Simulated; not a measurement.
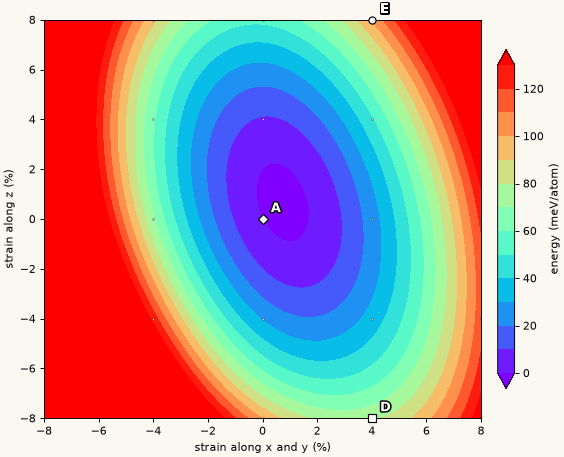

BAs (F-43m, No. 216; 2 atoms in the cell). The cell is strained homogeneously, by one strain along x and y and another along z, with fractional coordinates fixed (x, y and z along the cube axes). The first coordinate is: strain along x and y; the second: strain along z. Grid: 5 × 5 points. Points are written as (first, second). Energies are in meV/atom, from the lowest grid point. The reference cell is the one listed in the database, not relaxed at this level. The calculation used DFT PBE, scalar-relativistic, plane waves, PAW. Settings: cutoff 420 eV, k-mesh 10×10×10, gaussian smearing 0.05 eV, no spin polarisation.

Drawn: filled contours, dots at the grid points, one colour for all values above the top of the scale, lettered points. Between grid points the surface is interpolated.

Rank the lettered points by energy, lowest first.

A (0 meV/atom), D (78 meV/atom), E (101 meV/atom).
